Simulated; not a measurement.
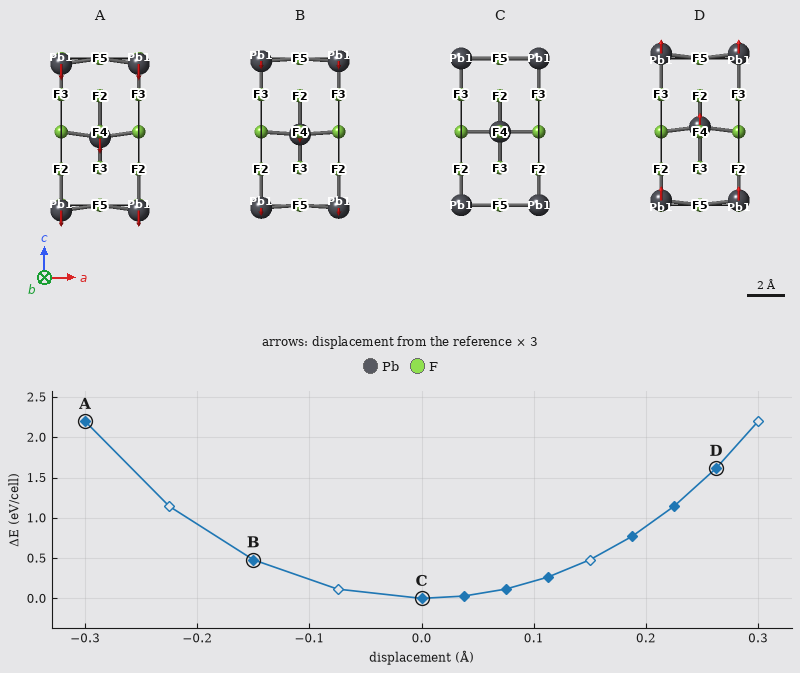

A scan of crystalline PbF4 (I4/mmm): the whole Pb sublattice is shifted rigidly, towards the nearest copy of atom 2 (F) at 1.967 Å, all else fixed. The lettered frames are marked on the plot. Hollow markers are points alike by symmetry, not computed again. The picture is a ball-and-stick view of the conventional cell (2 times the calculation's cell), seen along the b axis. Red arrows: displacements from the reference. Lengths and directions refer to the drawn axes.

Theory: DFT r2SCAN, scalar-relativistic, plane waves, PAW. Set-up: plane-wave cutoff 500 eV; k-point mesh 8 × 8 × 8; occupations gaussian; smearing width 0.05 eV; no spin polarisation. Energies (free energies at the smearing named) are counted from the cell as listed in its source, which wasn't relaxed.

### What does the scan show?

The lowest computed point lies at the displacement 0.00 Å (0.00 eV/cell). The end points stand at 2.20 eV/cell (−0.30 Å) and 2.20 eV/cell (0.30 Å). The curvature at zero is about 41 eV/Å² per cell. The well is symmetric. At the highest point the shortest interatomic distance is 1.67 Å, against 1.97 Å in the reference. The distortion takes the space group from I4/mmm to I4mm.

The computed points:

| displacement (Å) | ΔE (eV/cell) |
| --- | --- |
| −0.3000 | 2.20 |
| −0.2250 | 1.14 |
| −0.1500 | 0.48 |
| −0.0750 | 0.12 |
| 0.0000 | 0.00 |
| 0.0375 | 0.03 |
| 0.0750 | 0.12 |
| 0.1125 | 0.26 |
| 0.1500 | 0.48 |
| 0.1875 | 0.77 |
| 0.2250 | 1.14 |
| 0.2625 | 1.61 |
| 0.3000 | 2.20 |

Points that are alike by symmetry were computed once.

Cost: 9 of the runs behind this (r2SCAN single point; inputs of 5 atoms) took 17 to 25 s of wall time each (median 24 s), on one thread of Arm Neoverse V2. Launch command: `dft run input.yaml --threads 1 --pin off --max-ram 2560MiB --backend cpu --events-out ev --progress --plain --runs-dir out`. The hosts were shared, and the program was a development build.
